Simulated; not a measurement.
## Ag$_{11}$Au$_{4}$Te$_{8}$ (charge −1): molecular dynamics (part 5 of 5)

The same run, continued: Ag$_{11}$Au$_{4}$Te$_{8}$ (defect cell, 23 atoms in the cell, total charge −1); DFT PBEsol, scalar-relativistic, plane waves, PAW, no spin polarisation; cutoff 420 eV, 1×1×1 k-mesh, Fermi–Dirac smearing of 0.05 eV. The structure derives from a Materials Project entry. It belongs to a series of runs on one base structure; here: dynamics from the last frame of the run before.

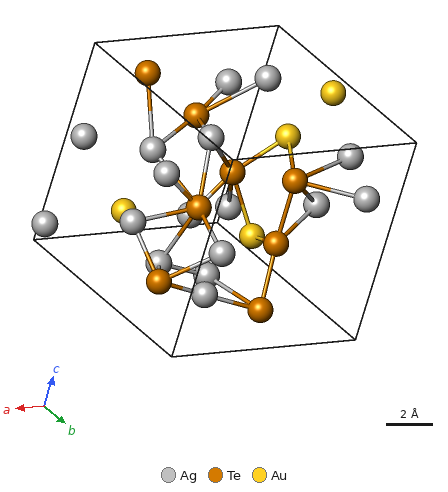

*The geometry at step 376 of the log (ball-and-stick view of the cell of the calculation, seen at an oblique angle).*

Trajectory as extended XYZ, continued:
```
23
Lattice="-5.2827 5.2827 5.2827 5.2827 -5.2827 5.2827 5.2827 5.2827 -5.2827" Properties=species:S:1:pos:R:3:forces:R:3 step=339 time_fs=1017.0 energy=-189968.56500 temperature=917.0
Ag    0.4175   -0.3973    3.8693   -0.1818   0.3664  -0.1353
Ag    6.1885    5.2547    1.3478   -0.3043   0.6176   0.3470
Ag   -1.9325   -0.3157    7.4863    0.0195   1.0038   0.3860
Ag    0.5067    2.5182    2.2121   -0.1068  -0.5503  -0.0385
Ag    4.0257    7.1714    0.3178    0.4977  -0.5709  -0.0982
Ag    3.1529    4.8320   -3.0114   -0.0233   0.1171  -0.0471
Ag    3.0605    2.0943   -3.8280    0.2829  -0.4822   0.5693
Ag    5.5835   -4.7638    4.9696    0.2154   0.0127   0.1277
Ag    0.2475    5.4113    2.4040   -0.0387   0.4054   0.2204
Ag   -0.7177    4.6595    6.1150    0.7641  -0.3491  -0.7543
Ag    7.2368    0.7683   -0.0795    0.4855  -1.2941  -0.2016
Te    0.3144    6.8578   -3.0389    0.9438  -0.3331   1.2756
Te   -0.1948    2.4233    8.1196   -0.0095  -1.2325  -0.0971
Te    6.9171    3.1861    5.1940   -0.4341   0.8284   0.9682
Te    7.2590   -2.1122   -0.6739   -0.1240   0.8336  -0.1363
Te   -2.6609    3.3072    0.6635   -0.4308   0.2871   0.6051
Te   -1.1482    5.0014    9.3814   -0.7470   0.9989  -0.8011
Te    7.0853   -0.1776    4.7504    0.6042  -0.3247  -1.1588
Te    3.3369    2.8091    0.6485   -2.6985   0.2178   2.0814
Au    2.2305    0.0671    1.8923   -1.0038  -0.1363   0.0674
Au    5.1155    2.2537   -0.8197    1.6442  -0.5555  -2.5862
Au    2.0398   -2.8279    2.9044    0.3979   0.1505  -0.4289
Au   -1.8089    3.7880    3.3675    0.2475  -0.0107  -0.1646
23
Lattice="-5.2827 5.2827 5.2827 5.2827 -5.2827 5.2827 5.2827 5.2827 -5.2827" Properties=species:S:1:pos:R:3:forces:R:3 step=352 time_fs=1056.0 energy=-189968.04698 temperature=915.2
Ag    0.3313   -0.4250    3.8467   -0.1291   0.5769  -0.0807
Ag    6.2526    5.3713    1.3688   -0.2220   0.3159   0.2104
Ag   -1.9385   -0.3402    7.4815    0.1323   0.9065   0.2835
Ag    0.5273    2.4161    2.2354   -0.4635  -0.5323  -0.0726
Ag    4.1016    7.1553    0.1299    0.6197  -0.3543   0.0187
Ag    3.0377    4.8086   -2.9023    0.1263   0.1380  -0.4522
Ag    3.0847    2.1065   -3.7300   -0.0254  -0.2044   0.1247
Ag    5.6982   -4.8241    4.9608    0.2835  -0.0198   0.0873
Ag    0.3878    5.4663    2.2815   -0.2769   0.2062   0.3629
Ag   -0.6737    4.7116    6.2084    1.0769  -0.8828  -1.6424
Ag    7.1858    0.8460   -0.1604    0.8041  -2.0043   0.3999
Te    0.1919    6.7774   -2.9702    1.9933   1.5879   0.3342
Te   -0.0984    2.5351    7.9754    0.0795  -2.0567  -0.0569
Te    6.8644    3.0208    5.2362   -0.1956   1.3246   0.7636
Te    7.2488   -2.1205   -0.7716    0.4484   0.7296   0.6774
Te   -2.6319    3.3575    0.6060   -0.5159   0.1687   0.6159
Te   -1.1068    5.0056    9.1934   -1.5129   0.5049   0.8206
Te    7.1147   -0.0989    4.7773    0.1901  -0.9420  -0.6850
Te    3.0911    2.6928    0.7476   -0.5341   0.0502   0.2279
Au    2.2571   -0.0669    1.8635   -1.8294  -0.0941   0.1622
Au    5.0985    2.2635   -0.7680   -0.7322   0.0948  -0.8959
Au    2.0407   -2.7260    3.0746    0.5051   0.4556  -1.1820
Au   -1.7907    3.8589    3.3818    0.1779   0.0308  -0.0216
23
Lattice="-5.2827 5.2827 5.2827 5.2827 -5.2827 5.2827 5.2827 5.2827 -5.2827" Properties=species:S:1:pos:R:3:forces:R:3 step=364 time_fs=1092.0 energy=-189968.86627 temperature=1326.3
Ag    0.2286   -0.3855    3.8145   -0.1239   0.3407   0.0858
Ag    6.2904    5.5242    1.4156    0.0693  -0.5501  -0.0967
Ag   -1.9303   -0.2543    7.5104    0.0784   0.5408   0.0105
Ag    0.4888    2.2488    2.2546   -1.0446  -0.3702   0.3319
Ag    4.2485    7.0952   -0.0582    0.0730   0.0323  -0.1281
Ag    2.9390    4.8012   -2.8521    0.4004   0.0241  -1.1599
Ag    3.1106    2.0913   -3.6114    0.0527  -0.0040   0.0185
Ag    5.8463   -4.8848    4.9613    0.1528   0.1368  -0.1271
Ag    0.4951    5.5498    2.2027   -0.4357   0.2154   0.4058
Ag   -0.5064    4.6704    6.1198    0.3994  -0.0915  -0.7687
Ag    7.2235    0.6963   -0.2043    0.1958  -0.7068   0.1292
Te    0.2636    6.8387   -2.8652    1.3932   1.3380  -0.7875
Te    0.0022    2.4473    7.8282   -0.3147  -1.0301   0.4275
Te    6.7921    2.9856    5.3571    0.3295   0.7826   0.2443
Te    7.2807   -2.0526   -0.8065    0.6255   0.3929   0.7758
Te   -2.6581    3.4237    0.6129   -0.7104  -0.2239   0.4779
Te   -1.2114    5.0634    9.0752   -0.8221   0.0062   1.1517
Te    7.1614   -0.1127    4.7365   -0.6469  -0.9713   0.4278
Te    2.7688    2.5919    0.8925    1.6337   0.4808  -0.9139
Au    2.1722   -0.2067    1.8432   -0.5849   0.1558  -0.1834
Au    5.0571    2.2705   -0.7909   -0.9942  -0.2337   0.2129
Au    2.0733   -2.5990    3.1735    0.1499  -0.1842  -0.6589
Au   -1.7597    3.9312    3.3942    0.1237  -0.0805   0.1245
23
Lattice="-5.2827 5.2827 5.2827 5.2827 -5.2827 5.2827 5.2827 5.2827 -5.2827" Properties=species:S:1:pos:R:3:forces:R:3 step=376 time_fs=1128.0 energy=-189968.53003 temperature=1252.9
Ag    0.1099   -0.3131    3.7883    0.1127  -0.8172  -0.0069
Ag    6.3441    5.6030    1.4446    0.7863  -2.3755  -0.9725
Ag   -1.9131   -0.0994    7.5437   -0.0418   0.3590  -0.0976
Ag    0.3338    2.0340    2.3101   -0.8888   0.0641   0.3421
Ag    4.4095    7.0401   -0.2634   -0.5243   0.7970   0.2469
Ag    2.8789    4.7990   -2.9261    0.2525   0.1302  -0.9368
Ag    3.1459    2.0747   -3.4848    0.3195   0.1241   0.0671
Ag    6.0152   -4.9280    4.9415   -0.1894   0.6255  -0.8274
Ag    0.5561    5.6620    2.1678   -0.5079   0.2743   0.3611
Ag   -0.2847    4.6091    5.9367   -0.2645   0.1407   0.2382
Ag    7.2914    0.4688   -0.2318    0.0334   1.9259  -0.0186
Te    0.4682    7.0223   -2.8217   -0.1488  -0.4720  -0.5681
Te    0.0686    2.2694    7.7257   -1.3136   1.4282   1.5461
Te    6.7445    3.0186    5.5018    0.2810  -0.7325  -0.8356
Te    7.3741   -1.9548   -0.7716    0.6142  -1.3409   0.1739
Te   -2.7517    3.4732    0.6665   -0.3962  -0.3627   0.1825
Te   -1.3917    5.1358    9.0579    0.8867   0.6724   0.3834
Te    7.1511   -0.2211    4.7279   -0.9309  -0.6921   0.6388
Te    2.5815    2.5326    0.9607    1.9274   0.7132  -0.9009
Au    2.0448   -0.3341    1.8146    0.5501   1.6562   0.2078
Au    4.9544    2.2643   -0.8068   -0.2199  -0.4542   0.1818
Au    2.1154   -2.4832    3.2363   -0.4369  -1.5234   0.4248
Au   -1.7194    4.0013    3.4145    0.0992  -0.1401   0.1699
23
Lattice="-5.2827 5.2827 5.2827 5.2827 -5.2827 5.2827 5.2827 5.2827 -5.2827" Properties=species:S:1:pos:R:3:forces:R:3 step=388 time_fs=1164.0 energy=-189968.33890 temperature=1182.1
Ag    0.0026   -0.3412    3.7639    0.1671  -2.0950   0.2080
Ag    6.4596    5.4709    1.3872   -0.8641   0.8809   0.1581
Ag   -1.9002    0.0984    7.5665   -0.1432   0.2229  -0.1323
Ag    0.0836    1.8315    2.3889    0.0593   0.8743  -1.1423
Ag    4.5129    7.0767   -0.4309   -0.7784   1.2128   1.4333
Ag    2.8463    4.8107   -3.0992   -0.0722   0.1297   0.2025
Ag    3.2137    2.0696   -3.3505    0.1930   0.0287   0.0414
Ag    6.1672   -4.9044    4.8314   -0.1404   0.5948  -0.9520
Ag    0.5597    5.8055    2.1742   -0.4604   0.2240   0.2903
Ag   -0.0932    4.5594    5.7748   -0.7724  -0.0588   0.6085
Ag    7.3682    0.4473   -0.2656    0.2750   2.4572  -0.5201
Te    0.6637    7.1685   -2.8309   -1.2005  -1.4323   0.0359
Te    0.0272    2.1904    7.7514   -0.4936   0.4678   0.6687
Te    6.7231    2.9874    5.5706    0.1495  -1.2088  -1.1634
Te    7.5285   -1.9784   -0.7144    0.5287  -1.5266   0.2343
Te   -2.8711    3.4799    0.7318    1.4550  -1.3951  -0.8256
Te   -1.4995    5.2649    9.0823    1.1333   0.3458   0.0631
Te    7.0554   -0.3952    4.7742   -0.5304  -0.1170  -0.0774
Te    2.5743    2.5362    0.9458    1.2867   0.1728  -0.2871
Au    1.9468   -0.3624    1.8003    0.7475   2.1093   0.6074
Au    4.8341    2.2303   -0.8117    0.0484  -0.4609   0.0465
Au    2.1330   -2.4552    3.3204   -0.5308  -1.4279   0.4384
Au   -1.6734    4.0639    3.4449   -0.0570   0.0014   0.0640
23
Lattice="-5.2827 5.2827 5.2827 5.2827 -5.2827 5.2827 5.2827 5.2827 -5.2827" Properties=species:S:1:pos:R:3:forces:R:3 step=400 time_fs=1200.0 energy=-189969.15557 temperature=1435.5
Ag   -0.0887   -0.5706    3.7615   -0.0782  -0.0879   0.2097
Ag    6.4933    5.4103    1.3363   -0.9833   1.6481   0.4481
Ag   -1.9063    0.3168    7.5729   -0.4606  -0.3197  -0.2777
Ag   -0.1688    1.7125    2.3522    0.0755   0.2664  -1.0875
Ag    4.5359    7.2313   -0.4465   -0.1738  -0.1532   1.2535
Ag    2.8067    4.8347   -3.2571   -0.2810  -0.0963   0.5411
Ag    3.3015    2.0695   -3.2153   -0.1856   0.0702  -0.3087
Ag    6.3054   -4.8178    4.6221    0.2257   0.0125  -0.1406
Ag    0.5114    5.9714    2.2139   -0.2720  -0.1139   0.1594
Ag    0.0243    4.5083    5.6771    0.0546   0.1852   0.3652
Ag    7.4690    0.6745   -0.3500   -0.0217  -0.7030  -0.1077
Te    0.7465    7.1798   -2.8369   -1.5008  -1.5886   0.4946
Te   -0.0643    2.1716    7.8462    0.4987   0.3418  -0.1661
Te    6.7205    2.8564    5.5386    0.4213   0.1692  -0.1499
Te    7.7298   -2.1333   -0.6300    0.0968   0.3203   0.8666
Te   -2.8599    3.3672    0.7269    1.7693  -0.2197  -0.4402
Te   -1.5042    5.4238    9.1132    0.4241  -0.3533  -0.1451
Te    6.9070   -0.5798    4.8134   -0.2662   0.3958  -0.6629
Te    2.6948    2.5550    0.9048    0.7732  -0.4694   0.5353
Au    1.8928   -0.2687    1.8166    0.2854   0.6675  -0.1559
Au    4.7176    2.1663   -0.8122    0.3529  -0.7114   0.1780
Au    2.1178   -2.5089    3.4234   -0.4718   0.4279  -1.2147
Au   -1.6317    4.1274    3.4782   -0.2825   0.3115  -0.1945
```

This output came from the following input.

The input:
```yaml
accuracy: low
crystal:
  lattice:
    - [-5.282683, 5.282683, 5.282683]
    - [5.282683, -5.282683, 5.282683]
    - [5.282683, 5.282683, -5.282683]
  atoms:
    - { symbol: Ag, position: [0.51158162, 0.52980965, 0.18027463] }
    - { symbol: Ag, position: [0.4478577, 0.56454727, 0.8701018] }
    - { symbol: Ag, position: [0.77751632, 0.75336285, -0.15255722] }
    - { symbol: Ag, position: [0.47488631, 0.23693506, 0.2132396] }
    - { symbol: Ag, position: [0.63399325, 0.37972365, 0.82804693] }
    - { symbol: Ag, position: [0.19779923, 0.24296415, 0.85428552] }
    - { symbol: Ag, position: [-0.18344813, -0.03159727, 0.63878591] }
    - { symbol: Ag, position: [0.10856038, 0.9884584, 0.12458375] }
    - { symbol: Ag, position: [0.68078657, 0.3229337, 0.5487014] }
    - { symbol: Ag, position: [1.01484364, 0.5550511, 0.38878747] }
    - { symbol: Ag, position: [0.0295091, 0.71057821, 0.80365458] }
    - { symbol: Te, position: [0.38985579, -0.26967205, 0.70529507] }
    - { symbol: Te, position: [0.86299659, 0.65928035, 0.16064467] }
    - { symbol: Te, position: [0.88638478, 1.123038, 1.00899508] }
    - { symbol: Te, position: [-0.21103515, 0.64973665, 0.49855848] }
    - { symbol: Te, position: [0.42518578, -0.15594875, 0.09289423] }
    - { symbol: Te, position: [1.40969676, 0.75475183, 0.39009796] }
    - { symbol: Te, position: [0.34952442, 1.01575758, 0.6427681] }
    - { symbol: Te, position: [0.26021277, 0.2647414, 0.49459089] }
    - { symbol: Au, position: [0.20837294, 0.3725423, 0.20569699] }
    - { symbol: Au, position: [-0.02208761, 0.33081412, 0.59984965] }
    - { symbol: Au, position: [-0.0439507, 0.37991216, -0.09855536] }
    - { symbol: Au, position: [0.84302096, 0.2212718, 0.27076172] }
total_charge: -1
basis:
  ecutwfc: 420.0
kpoints:
  mp_grid: { grid: [1, 1, 1] }
hamiltonian:
  xc: pbesol
scf:
  occupations: { method: fermi_dirac, width: 0.05 }
  lower_state_search: "off"
md:
  timestep: 3
  n_steps: 400
  ensemble: nvt_nose_hoover
  temperature: 1120.0
  initial_velocities: maxwell_boltzmann
  seed: 534542
  nose_hoover: { tau: 100.0, chain_length: 3 }
```

Launch command:
```bash
dft run input.yaml --threads 2 --pin off --max-ram 5120MiB --backend cpu --events-out ev --progress --plain --runs-dir out
```

Summary:

```csv
quantity,value
outcome,finished
mean temperature over the second half,1066 K
trajectory,"400 steps, 1200 fs"
ensemble,nvt_nose_hoover
temperature in the input,1120.0 K
time step,3 fs
electrons treated,414
potential energy (free energy of the electrons) (last step),−189969.1556 eV
Fermi energy (last step),11.426 eV
largest force (length of the vector) (last step),2.241 eV/Å
hardware,"2 threads of Intel Xeon (Sapphire Rapids), 16 GiB of memory available, shared host"
wall time,15 min (CPU time 29 min)
peak memory,0.93 GiB
```

Remarks:

The input asks for low accuracy. The cell is charged and computed with a neutralising background, so its energy and pressure depend on the cell and aren't those of a real crystal. Spin–orbit coupling is left out, which matters for Au. The k-point mesh may be coarse for a cell of this size, so the results may not be converged.
